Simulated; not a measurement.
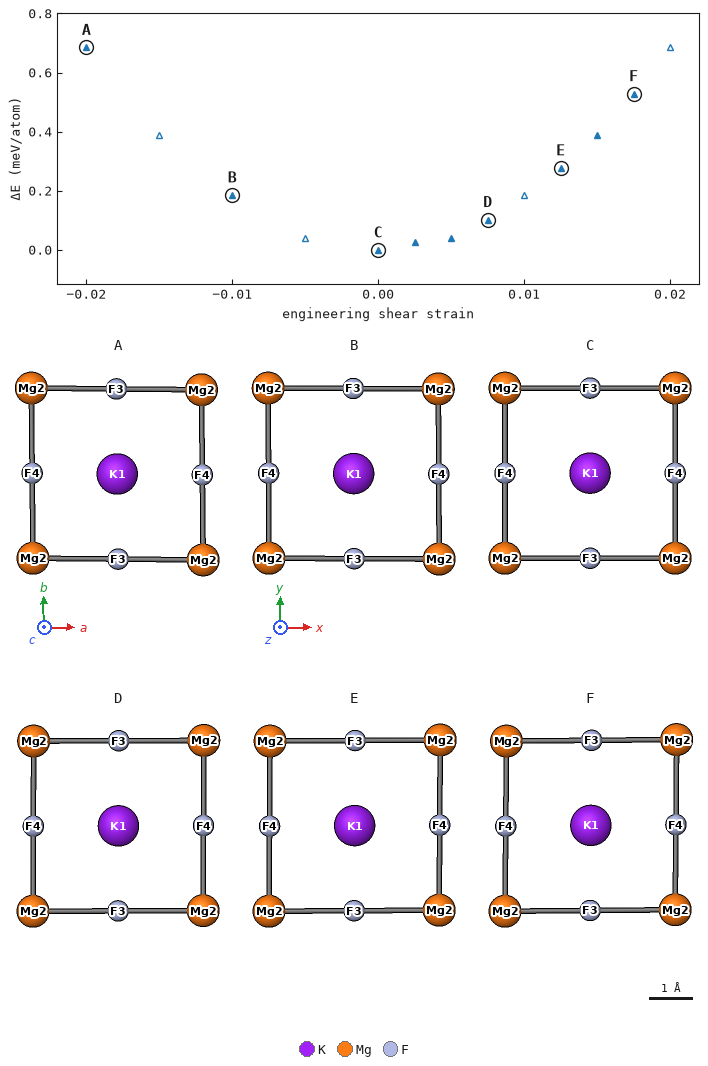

Solid KMgF3 (Pm-3m): the cell is strained in shear in the xy plane, with the atoms kept at their fractional coordinates. x, y and z are the Cartesian axes of the input. The lettered frames are marked on the plot. Hollow markers are points alike by symmetry, not computed again. The picture is a ball-and-stick view of the cell of the calculation, seen along the c axis.

These are results of DFT LDA, scalar-relativistic, plane waves, PAW, not measurements. (plane-wave cutoff 420 eV; k-point mesh 6 × 6 × 6; occupations gaussian; smearing width 0.05 eV; no spin polarisation). Energies (free energies at the smearing named) are counted from the cell as listed in its source, which wasn't relaxed.

Q: What does the scan show?

A: The lowest computed point lies at the strain 0.00 (0.00 meV/atom). The unrelaxed reference is under a pressure of −4.5 GPa. The distortion takes the space group from Pm-3m to Cmmm. At the strain −0.02 the cell of the drawing goes γ 90.0° → 91.1°.

The computed points:

```csv
engineering shear strain,ΔE (meV/atom)
−0.0200,0.69
−0.0150,0.39
−0.0100,0.19
−0.0050,0.04
0.0000,0.00
0.0025,0.03
0.0050,0.04
0.0075,0.10
0.0100,0.19
0.0125,0.28
0.0150,0.39
0.0175,0.53
0.0200,0.69
```

Points that are alike by symmetry were computed once.

Time and hardware: 9 of the runs behind this (LDA single point; inputs of 5 atoms) needed 1.6 to 3.3 s of wall time each (median 3 s), on one thread (processor not recorded). Launch command: `dft run input.yaml --threads 1 --pin off --max-ram 1228MiB --backend cpu --events-out ev --progress --plain --runs-dir out`. The program was a development build.
